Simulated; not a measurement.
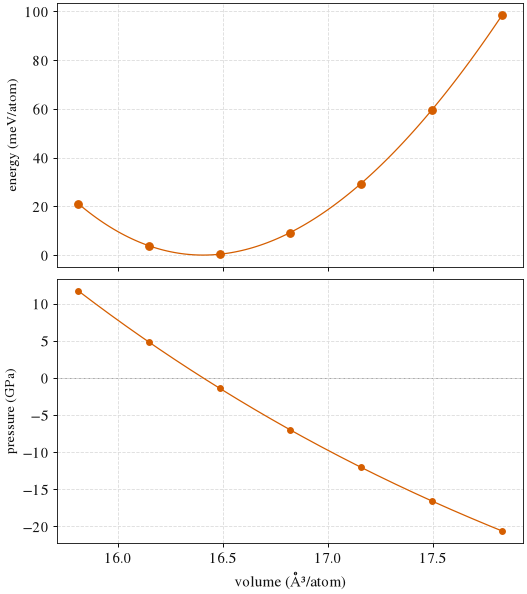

**Figure.** Energy and pressure against volume for W, space group Pbcm (No. 57).

A third-order Birch–Murnaghan fit gives V0 = 16.41 Å³/atom, B0 = 294 GPa and B′ = 4.2. The energy is 21.02 meV/atom at volume 15.81 Å³/atom and 98.52 meV/atom at 17.83 Å³/atom; the lowest computed point is at volume 16.49 Å³/atom (0.35 meV/atom). The pressure falls from 11.70 GPa at volume 15.81 Å³/atom to −20.61 GPa at 17.83 Å³/atom, and changes sign near 16.41 Å³/atom.

How it was computed, with an electronic-structure code: plane-wave DFT, no spin polarisation; energies at scaled volumes of the given cell, shape and fractions fixed, counted from the fit's minimum, third-order Birch-Murnaghan fit. Level: r2SCAN.

- k mesh: 9×6×6
- occupations: Fermi–Dirac
- smearing width: 0.05 eV
- potentials: built-in PAW
- wave cutoff: 500 eV
- density cutoff: 2000 eV

Cell as given: a = 2.810 Å, b = 4.864 Å, c = 4.924 Å, α = 90.00°, β = 90.00°, γ = 90.00°; 4 atoms.

Limits of the calculation: the atomic fractions, and in a volume scan the shape, are frozen while scaling, which makes layered, chain and framework solids too stiff.

Cost: the r2SCAN equation of state behind this (4 atoms in its input) needed 83 s on 2 threads of Arm Neoverse V1. The host was shared, and the program was a development build.
